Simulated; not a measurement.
**Ce: density, localisation and related maps**

```
Ce
1.0
     5.22912    0.00000    0.00000
     0.00000    5.22912    0.00000
     0.00000    0.00000    5.22912
Ce
4
Cartesian
  0.0000 0.0000 0.0000
  2.6146 2.6146 0.0000
  2.6146 0.0000 2.6146
  0.0000 2.6146 2.6146
```

Space group Fm-3m; computed pressure about −8 GPa in this cell; the SCF solution may not be the lowest one; no Hubbard U on the f states and no spin–orbit coupling; spin-polarised.

The calculation used Kohn-Sham DFT of a periodic cell, PBEsol, built-in PAW earlier set.

The density is the valence pseudo-density of a PAW calculation; it isn't the true density close to the nuclei.

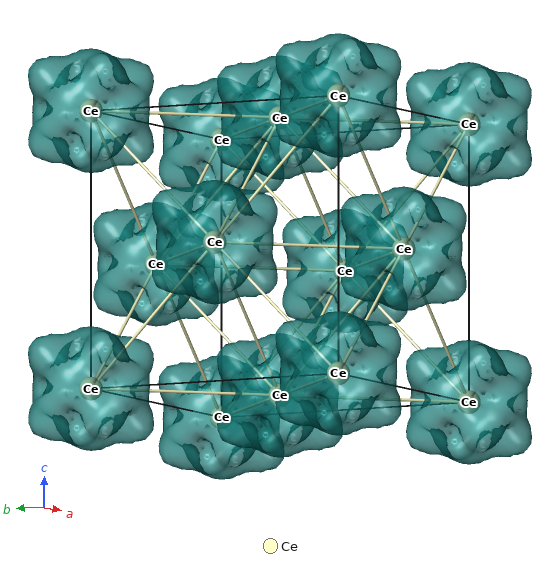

Figure 1. Isosurface of the spin density at +0.015 e/Å³ (teal), seen at an oblique angle. Sticks mark near contacts.

Which atoms carry the moments, and with what signs?

The largest spin moments sit on Ce: +0.8 μB (×4) in one cell of 4 atoms: parallel main moments, as they must be, since the calculation's own cell holds one magnetic site. The cell of the calculation (1 atoms) carries 0.9 μB of net spin moment.

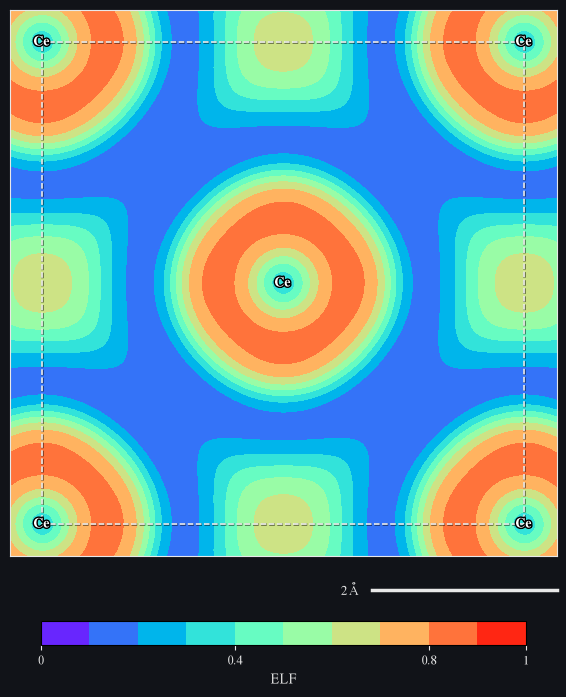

Figure 2. ELF on the (100) plane of the conventional cell.

Read the bonding off the picture.

The section cuts through Ce sites. Ce–Ce (3.70 Å): the ELF is about 0.10 at the midpoint (no localised pair shows between them). The features right at Ce lie inside the PAW spheres, where the map follows smoothed inner orbitals and isn't to be read closely.

Timing: the PBEsol single point behind this needed 4.3 s on 2 threads of Arm Neoverse V2, with a peak memory of 0.37 GiB. The command was `dft run input.yaml --threads 2 --pin off --max-ram 5632MiB --backend cpu --events-out ev --progress --plain --runs-dir out`. The host was shared with other jobs. The program was a development build.
